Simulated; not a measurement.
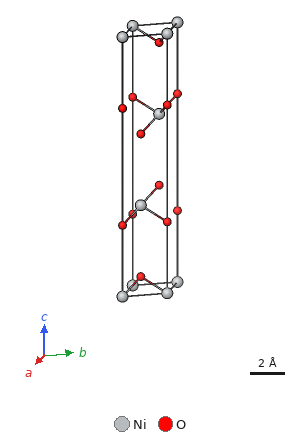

Phonons of crystalline NiO$_{2}$, space group R-3m (No. 166), at the zone centre. The picture is a ball-and-stick view of the conventional cell (3 times the calculation's cell), seen slightly off an axis. Lengths and directions refer to the drawn axes.

Theory: DFT PBE, scalar-relativistic, plane waves, PAW.

Input file:
```yaml
crystal:
  lattice:
    - [1.4105958037, 0.814407867, 5.3631941815]
    - [-1.4105958037, 0.814407867, 5.3631941815]
    - [0.0, -1.628815734, 5.3631941815]
  atoms:
    - { symbol: Ni, position: [0.0, 0.0, 0.0] }
    - { symbol: O, position: [0.7252130422, 0.7252130422, 0.7252130422] }
    - { symbol: O, position: [0.2747869578, 0.2747869578, 0.2747869578] }
basis:
  ecutwfc: 420
kpoints:
  mp_grid: { grid: [12, 12, 12] }
hamiltonian:
  xc: pbe
scf:
  occupations: { method: fixed }
output:
  eigenvalues: true
phonons:
  method: dfpt
  dielectric: true
  rigid_motions: translations
  eigenvectors: true
```

Launched with:
```bash
dft run input.yaml --threads 1 --pin off --max-ram 2560MiB --backend cpu --events-out ev --progress --plain --runs-dir out
```

Frequencies are those without the non-analytic (LO–TO) term.

Q: Which optical modes does it have, at what frequencies, and is it stable there?

A: The calculation's cell holds 3 atoms, so there are 6 optical modes, in 4 levels. The optical modes span E_g + E_u + A₁g + A₂u. No level is unstable.

```json
{"level": "1", "symmetry": "E_g", "frequency (cm⁻¹)": "478", "activity": "Raman-active"}
{"level": "2", "symmetry": "E_u", "frequency (cm⁻¹)": "549", "activity": "infrared-active"}
{"level": "3", "symmetry": "A₁g", "frequency (cm⁻¹)": "554", "activity": "Raman-active"}
{"level": "4", "symmetry": "A₂u", "frequency (cm⁻¹)": "634", "activity": "infrared-active"}
```

The modes drawn as arrows (one member of each degenerate set):

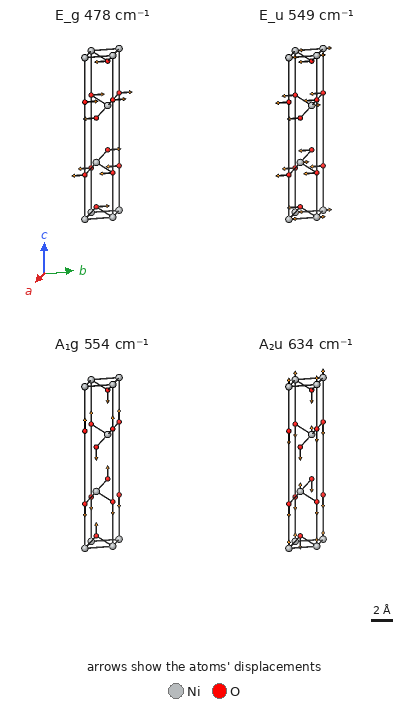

Limits of the set-up: an element that often carries a moment was run without spin polarisation.

Cost: the PBE phonon run behind this needed 8.5 min (wall time) on one thread of Arm Neoverse V2, with a peak memory of 1.5 GiB. The host was shared, and the program was a development build.
